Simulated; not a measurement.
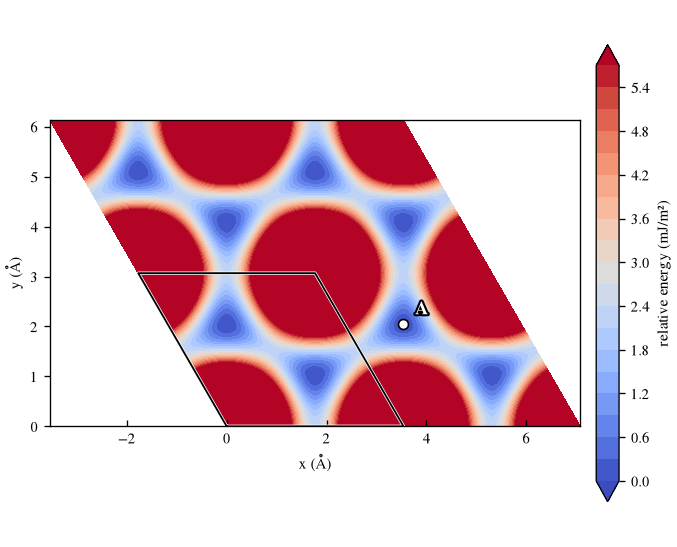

A bilayer of two PtS₂ sheets (1T type), the upper one turned by 180 degrees about the normal (6 atoms in the cell). The upper layer of a bilayer is slid over the lower one; relaxed at each slide: nothing; the origin of the map has S4 above S3; the distance between the facing planes is held at 3.84 Å. Places are given modulo a cell vector. The map is drawn in real space over the plane of the slide. The grid has 6 × 6 points; 7 points were computed and 29 follow by symmetry. All energies are given in mJ/m² relative to the lowest grid point. At a held distance the lowest stacking need not be the one that binds best once the distance relaxes. These are results of DFT PBE+D3(BJ), scalar-relativistic, plane waves, PAW, not measurements. Settings: cutoff 420 eV, k-mesh 9×9×1, gaussian smearing 0.05 eV, no spin polarisation.

In the figure: filled contours, the outline of one cell of the 2 × 2 shown, one colour for all values above the top of the scale, the point A. Between grid points the surface is interpolated.

> What is the easiest way out of the well at A, and how high is the barrier?

The easiest path leads from the well at (2/6, 4/6) of the cell vectors to a well of about the same depth at (4/6, 2/6) of the cell vectors. Its highest point lies about 2.2 mJ/m² above the bottom of the first well on the interpolated surface, at (0/6, 3/6) of the cell vectors. This is the barrier on the constrained surface; relaxing the other coordinates would change it.

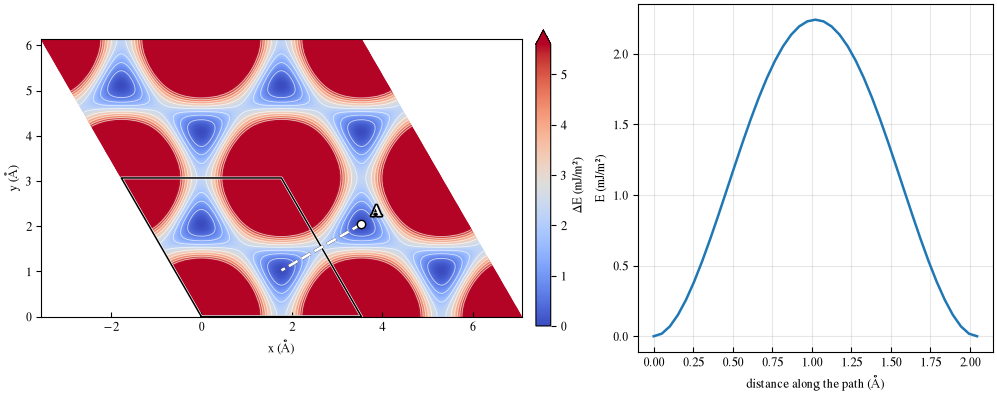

In the figure: a smooth colour map with a few white contour lines, a line along the lowest path, the outline of one cell of the 2 × 2 shown, one colour for all values above the top of the scale, the energy along the path at the right. Between grid points the surface is interpolated.

PAW datasets: the set soft_1.

The run behind this (6 atoms in its input) took 6.4 min on one thread of Arm Neoverse N1. Command: `dft run input.yaml --threads 1 --pin off --max-ram 3072MiB --backend cpu --events-out ev --progress --plain --runs-dir out`. The host was shared, and the program was a development build.
